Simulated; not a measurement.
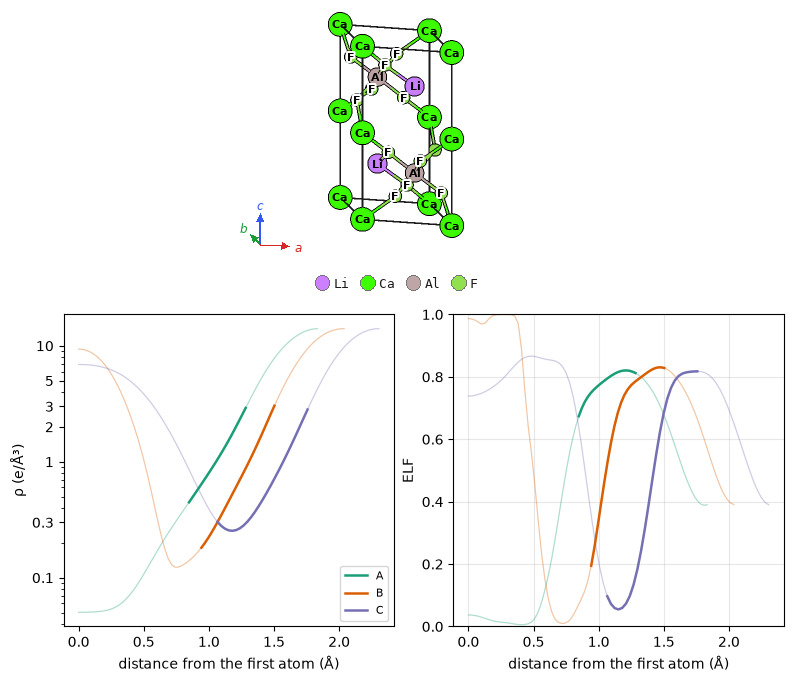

Figure. LiCaAlF6. Valence pseudo-density and electron localisation function along straight lines between neighbouring atoms. Thin, pale parts lie inside the atomic spheres. The structure is drawn too.

Space group P-31c; a cell that goes back to a database of computed crystals (as listed there, or changed since), not necessarily the ambient phase.

Theory: DFT PBE, scalar-relativistic, plane waves, PAW.

The density is the valence pseudo-density of a PAW calculation; it isn't the true density close to the nuclei.

### Which curve belongs to which contact (Al–F, Ca–F and Li–F)? The first atom named is at distance zero.

Curve A: Al–F (1.83 Å): ρ at the midpoint is about 0.58 e/Å³; the ELF peaks at about 0.80 in the valence shell of F, 0.6 Å from its nucleus, and is about 0.75 at the midpoint. Curve B: Li–F (2.04 Å): ρ at the midpoint is about 0.24 e/Å³; the ELF peaks at about 0.85 in the valence shell of F, 0.6 Å from its nucleus, and is about 0.40 at the midpoint: a largely ionic contact. Curve C: Ca–F (2.31 Å): ρ at the midpoint is about 0.26 e/Å³; the ELF is about 0.05 at the midpoint (a largely ionic contact).

Timing: a run of the PBE cell relaxation behind this (18 atoms in its input) needed 16 s on 8 threads of Arm Neoverse V1, with a peak memory of 1.2 GiB. The command was `dft run input.yaml --threads 8 --pin off --max-ram 14336MiB --backend cpu --events-out ev --progress --plain --runs-dir out`. The host was shared, and the program was a development build.
